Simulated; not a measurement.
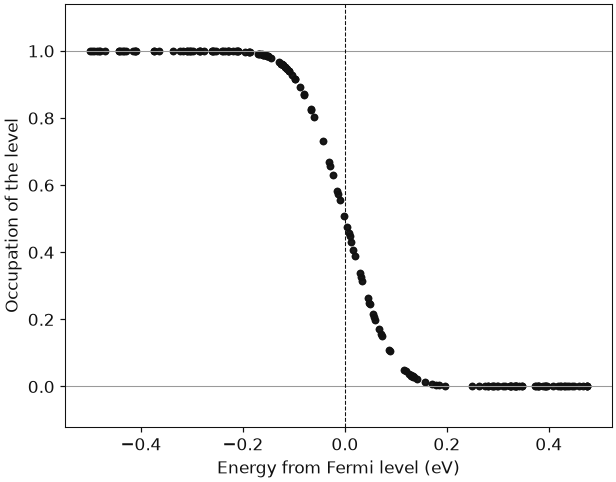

Occupations of the one-electron levels of the k mesh against their energy, from a run on V, space group P-1, 2 atoms in the cell, with the program.

Name the smearing function and its width.

Answer. Gaussian smearing with a width of 0.1 eV. The occupations stay between 0 and 1 and die off fast, as an error function; the slope at the Fermi level is 1/(√π × width).

Time and hardware: the run behind this (2 atoms in its input) took 6.2 s of wall time on one thread of Intel Xeon 6975P-C (Granite Rapids). The host was shared with other jobs. The program was a development build.
